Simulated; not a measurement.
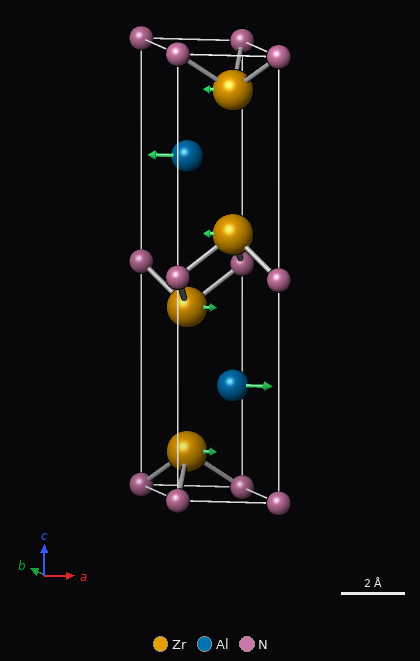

One vibrational mode of crystalline Zr2AlN at the zone centre. The green arrows are the displacements of the atoms (eigenvector over the root of the mass), of arbitrary overall length and sign. Style: ball-and-stick. Shown: the cell of the calculation, slightly off an axis. Only the shorter bonds are drawn.

The calculation used an electronic-structure code, DFT PBE, scalar-relativistic, plane waves, PAW.

Input
```yaml
crystal:
  lattice:
    - [3.2523397423, 0.0, 0.0]
    - [-1.6261698712, 2.8166088386, 0.0]
    - [0.0, 0.0, 14.4249502187]
  atoms:
    - { symbol: Zr, position: [0.6666666667, 0.3333333333, 0.5884135027] }
    - { symbol: Zr, position: [0.3333333333, 0.6666666667, 0.0884135027] }
    - { symbol: Zr, position: [0.3333333333, 0.6666666667, 0.4115864973] }
    - { symbol: Zr, position: [0.6666666667, 0.3333333333, 0.9115864973] }
    - { symbol: Al, position: [0.6666666667, 0.3333333333, 0.25] }
    - { symbol: Al, position: [0.3333333333, 0.6666666667, 0.75] }
    - { symbol: "N", position: [0.0, 0.0, 0.5] }
    - { symbol: "N", position: [0.0, 0.0, 0.0] }
basis:
  ecutwfc: 420
kpoints:
  mp_grid: { grid: [12, 12, 4] }
hamiltonian:
  xc: pbe
scf:
  occupations: { method: fermi_dirac, width: 0.15 }
output:
  eigenvalues: true
phonons:
  method: dfpt
  eigenvectors: true
```

Run as
```bash
dft run input.yaml --threads 1 --pin off --max-ram 2560MiB --backend cpu --events-out ev --progress --plain --runs-dir out
```

The frequencies depend somewhat on the k-mesh and the smearing.

Question: What mode is this, and where does it lie in the spectrum?

Answer: This is the E₂g mode (doubly degenerate; one member of the set is drawn) at 126 cm⁻¹, optical level 3 of 13, counted from below (close levels taken together), Raman-active by symmetry. The N atoms stay at rest; atoms of one kind move against one another, with no net shift of any sublattice; the kinetic energy is shared as Zr 65 %, Al 35 %.

Limits of the set-up: without a dispersion correction the spacing of layers or molecules that only dispersion holds together is unreliable.

Time and hardware: a run of the PBE phonon calculation behind this took 4.1 min on one thread of AMD EPYC 9R45 (Zen 5), with a peak memory of 1.6 GiB. The host was shared, and the program was a development build.
